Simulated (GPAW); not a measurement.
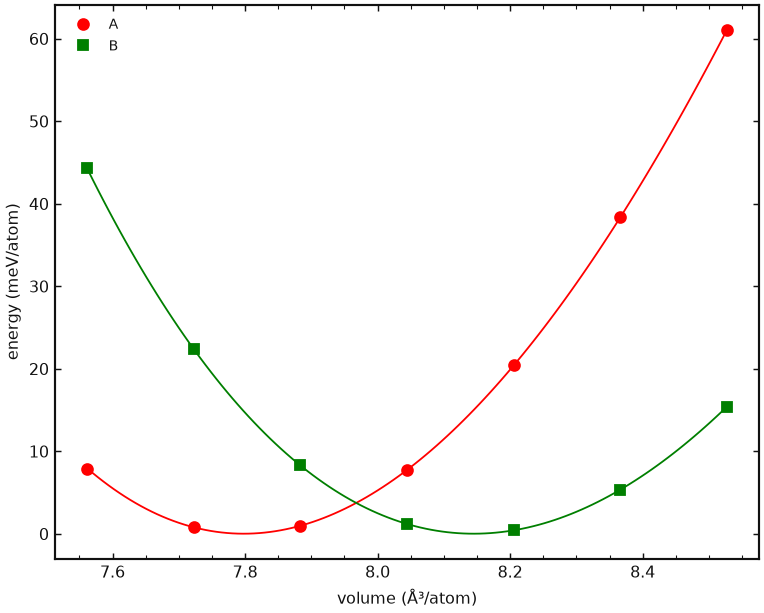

The figure compares two calculations of the energy against volume, each curve from its own zero. The first is for SiO₂, space group P4_2/mnm (No. 136).

The cell holds 6 atoms.

How it was computed, with GPAW 26.7.0: PAW DFT in plane waves, on a grid or in atomic orbitals, no spin polarisation; energies at scaled volumes of the given cell, shape and fractions fixed, counted from the fit's minimum, third-order Birch-Murnaghan fit. Level: LDA.

| setting | value |
| --- | --- |
| k mesh | 5×5×8 |
| occupations | Fermi–Dirac |
| smearing width | 0.05 eV |
| potentials | GPAW PAW data sets (gpaw data 1.2.1) |
| wave cutoff | 800 eV |
| program settings | basis pw |

In the second, the level changes from LDA to PBE.

Which of A and B is the second calculation, and what did the change do?

Answer. B. The equilibrium volume rises from 7.80 to 8.14 Å³/atom (+4.4 %) and the bulk modulus falls from 336 to 298 GPa (−11 %). As usual, the local density approximation binds more tightly than this gradient-corrected functional.

For both, limits of the calculation: the atomic fractions, and in a volume scan the shape, are frozen while scaling, which makes layered, chain and framework solids too stiff.

V0 and the bulk modulus come from third-order Birch–Murnaghan fits.

Wall times with 6 atoms in the input: PBE equation of state, 3.9 min on one thread of Intel Xeon 6975P-C (Granite Rapids); LDA equation of state, 6.5 min on one thread of Arm Neoverse V2. Each time covers all that its run computed. The hosts were shared, so the times are rough.
